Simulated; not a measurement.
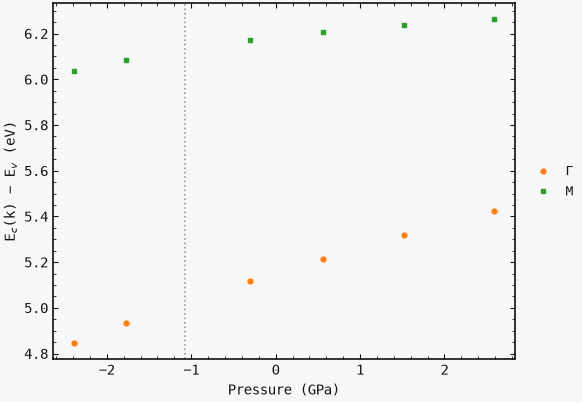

Lowest conduction level at each named k point, counted from the valence-band top at Γ. One run is left out (dotted line).

System: CdI2-type MgBr2, space group P-3m1, 3 atoms in the cell. The cell is scaled at fixed shape and fractional positions. At 26.23 Å³/atom, a = 3.810 Å, c = 6.260 Å (hexagonal axes). Computed with an electronic-structure code: r2SCAN, all-electron LAPW, no spin polarisation, no spin-orbit coupling, 8×8×5 k mesh, Fermi-Dirac smearing of 0.05 eV.

| pressure | Γ (eV) | M (eV) | volume (Å³/atom) |
| --- | --- | --- | --- |
| −2.4 GPa | 4.85 | 6.04 | 27.81 |
| −1.8 GPa | 4.93 | 6.08 | 27.28 |
| −0.3 GPa | 5.12 | 6.17 | 26.23 |
| 0.6 GPa | 5.21 | 6.21 | 25.71 |
| 1.5 GPa | 5.32 | 6.24 | 25.18 |
| 2.6 GPa | 5.42 | 6.26 | 24.66 |

### What does the missing run, at −1.1 GPa, give?

Fits through the other points give 5.02 eV at Γ and 6.13 eV at M (parabolas). The run itself gives 5.02 and 6.13 eV, within 0.01 eV of the estimates.

### Which of these conduction levels is lowest, and does that change?

The lowest is the one at Γ, over the whole range, so among these points the gap stays direct.

### What are the pressure coefficients?

Straight lines through the points have slopes of +116 at Γ and +45 at M (meV per GPa).

The cell's inner coordinates are idealised or old. Spin-orbit coupling is left out, which matters for Br. LDA, GGA and most meta-GGA functionals understate gaps. The mesh misses K and H, where a smaller gap can lie.

Time and hardware: 7 timed runs behind this (r2SCAN single point; inputs of 3 atoms) needed 14 to 16 s of wall time each (median 14 s), on 2 threads of Intel Xeon at 2.5 GHz (Skylake/Cascade Lake). Launch command: `dft run input.yaml --threads 2 --pin off --max-ram 8192MiB --backend cpu --events-out ev --progress --plain --runs-dir out`. The hosts were shared with other jobs. The program was a development build.
